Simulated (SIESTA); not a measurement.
# Energy of OsSi along an even scaling of the cell

System: OsSi (2 atoms in the cell).
Method: Kohn-Sham DFT of a periodic cell, PBE, PseudoDojo 0.4 standard NC, numerical atomic orbitals, no spin polarisation (SIESTA 5.4.2).

The 7 runs differ only in the geometry, by an even scaling of the cell at fixed fractional positions. The structure derives from a Materials Project entry.

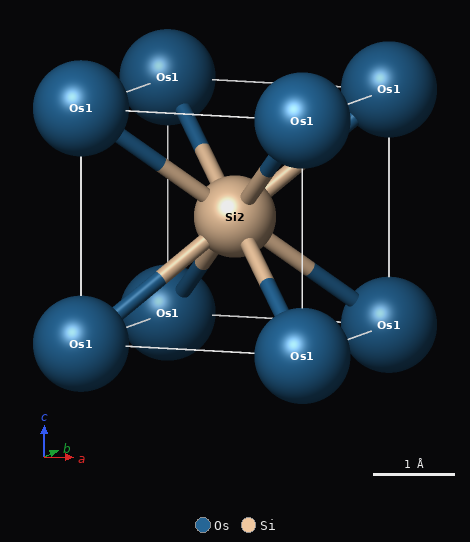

Figure 1. The structure of run 4 (ball-and-stick view of the cell of the calculation, seen slightly off an axis; atoms are numbered from 1 in the order of the input).

### The input of run 4
```
SystemName                      SiOs
SystemLabel                     SiOs
NumberOfSpecies                 2
NumberOfAtoms                   2
%block ChemicalSpeciesLabel
  1  76 Os
  2  14 Si
%endblock ChemicalSpeciesLabel
%include structure.fdf

%block kgrid.MonkhorstPack
    9   0   0  0.0
    0   9   0  0.0
    0   0   9  0.0
%endblock kgrid.MonkhorstPack
XC.Functional                   GGA
XC.Authors                      PBE
PAO.BasisSize                   DZP
PAO.EnergyShift                 0.002 Ry
Mesh.Cutoff                     800 Ry
OccupationFunction              FD
ElectronicTemperature           0.05 eV
MaxSCFIterations                120
SCF.MustConverge                false
SCF.Mixer.Method                Pulay
SCF.Mixer.Weight                0.25
SCF.Mixer.History               8
SCF.DM.Tolerance                5.0e-05
SCF.H.Tolerance                 1.0e-03 eV
WriteForces                     true
Charge.Mulliken                 end
Charge.Hirshfeld                end
Charge.Voronoi                  end
SaveRho                         true
SaveElectrostaticPotential      true
```

### File structure.fdf of run 4
```
LatticeConstant                 1.0 Ang
%block LatticeVectors
     2.9377890000     0.0000000000     0.0000000000
     0.0000000000     2.9377890000     0.0000000000
     0.0000000000     0.0000000000     2.9377890000
%endblock LatticeVectors
AtomicCoordinatesFormat         Fractional
%block AtomicCoordinatesAndAtomicSpecies
     0.0000000000     0.0000000000     0.0000000000  1  Os
     0.5000000000     0.5000000000     0.5000000000  2  Si
%endblock AtomicCoordinatesAndAtomicSpecies
```

Command:
```bash
siesta < SiOs.fdf > SiOs.out 2>&1
```

Lattice vectors (Å) and fractional positions of run 4:
```
   2.937789    0.000000    0.000000
   0.000000    2.937789    0.000000
   0.000000    0.000000    2.937789
Os  0.000000  0.000000  0.000000
Si  0.500000  0.500000  0.500000
```

Run 5 has the same physical settings and fractional positions; its lattice vectors (Å) are:
```
   2.957245    0.000000    0.000000
   0.000000    2.957245    0.000000
   0.000000    0.000000    2.957245
```

### Results, with one run withheld

| run | volume per atom (Å³) | free energy per atom, from the lowest run given (meV) | pressure (GPa) |
| --- | --- | --- | --- |
| 1 | 11.917 | 103.46 | 32.81 |
| 2 | 12.170 | 58.78 | 23.77 |
| 3 | 12.424 | 27.74 | 15.74 |
| 4 | 12.677 | 8.50 | 8.77 |
| 5 | 12.931 | ? | ? |
| 6 | 13.185 | 0.00 | −3.20 |
| 7 | 13.438 | 9.14 | −8.15 |

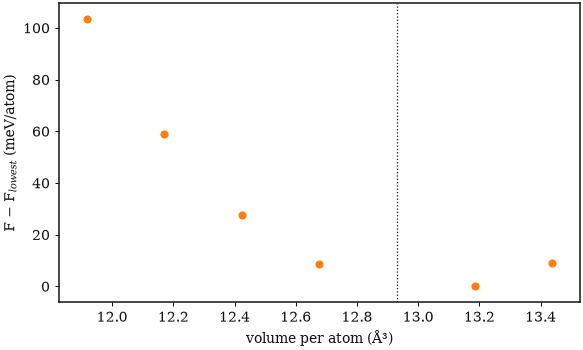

Figure 2. Free energy per atom of the runs given; the dotted line marks run 5.

Fit the runs given and predict run 5.

A cubic polynomial in V^(−2/3) (the Birch–Murnaghan form), fitted to the 6 runs given, misses them by at most 0.17 meV per atom. With x = V^(−2/3) − 0.18452 Å⁻², it reads F = 11.998 + 6648.5 x + 8.4143e+05 x² + 2.2846e+06 x³ (meV per atom). At run 5 it gives −0.45 meV per atom, and the run itself gives −0.49. The slope of the fit gives a pressure −dF/dV of 2.48 GPa there, and the run prints 2.69 GPa. The two needn't agree exactly: the fit is approximate, and the printed stress carries an error of its own. The fit has its minimum at 13.040 Å³ per atom, where V d²F/dV² gives 290 GPa: the bulk modulus at this level, since symmetry fixes the shape and the positions.

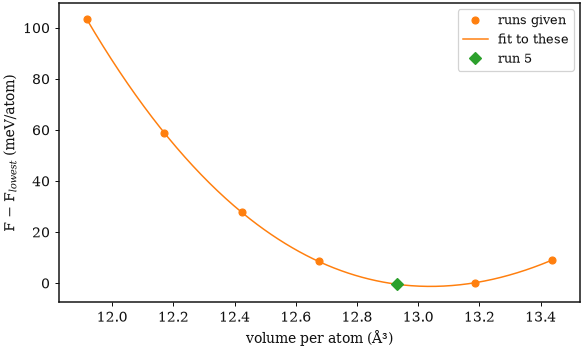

Figure 3. The fit and the withheld run.

### Some lines of the output (run 5)
```
[...]
outcell: Cell volume (Ang**3)        :     25.8620
stepf: Fermi-Dirac step function
siesta: Etot    =     -2867.701364
siesta: FreeEng =     -2867.707177
        iscf     Eharris(eV)        E_KS(eV)     FreeEng(eV)     dDmax    Ef(eV) dHmax(eV)
siesta: E_KS(eV) =            -2868.8025
siesta: E_KS - E_eggbox =     -2868.8025
siesta: Etot    =     -2868.802508
siesta: FreeEng =     -2868.806551
siesta:         Fermi =      -5.185974
siesta: Cell volume =         25.861992 Ang**3
    Orbital volume contribution        =           2.379501 eV
```

Notes: Spin–orbit coupling is left out, which matters for Os. With a small basis of atomic orbitals these values can differ much from converged plane-wave results.

Timing: 7 timed runs behind this (PBE single point; inputs of 2 atoms) took 88 s to 1.7 min of wall time each (median 93 s), on one thread of Arm Neoverse V1. Launch command of the longest: `siesta SiOs.fdf > SiOs.out 2>&1`. The hosts were shared with other jobs.
